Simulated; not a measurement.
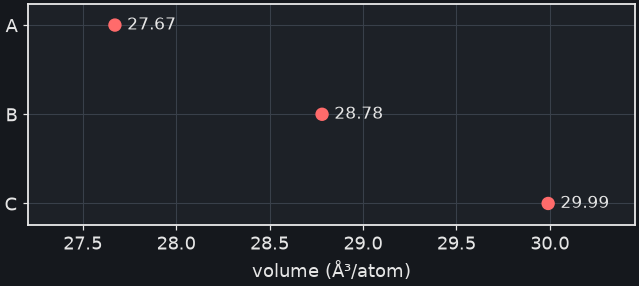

The plot gives the computed volume by functional for GaSb, space group F-43m (No. 216). The labels are replaced by letters. In alphabetical order the cases are: LDA; PBE; PBE+D3(BJ).

Cell as given: a = 4.326 Å, b = 4.326 Å, c = 4.326 Å, α = 60.00°, β = 60.00°, γ = 60.00°; 2 atoms.

Method: volume and cell lengths of one structure relaxed by several density functionals; plane waves with PAW datasets, Γ-centred k mesh. All runs: no spin polarisation.

```tsv
setting	value
occupations	Gaussian
smearing width	0.1 eV
```

The space group named is that of the starting cell.

**Which letter stands for which functional?**

A: LDA (27.7 Å³/atom); B: PBE+D3(BJ) (28.8 Å³/atom); C: PBE (30.0 Å³/atom).

Limits of the calculation: the gap is small or closes, and spin-orbit coupling could change it.

Timing: 3 of the runs behind this (inputs of 2 atoms) took 9.5 to 49 s of wall time each, on 1 to 2 threads of AMD EPYC 9R45 (Zen 5) or Intel Xeon Platinum 8488C (Sapphire Rapids). The hosts were shared with other jobs. The program was a development build.
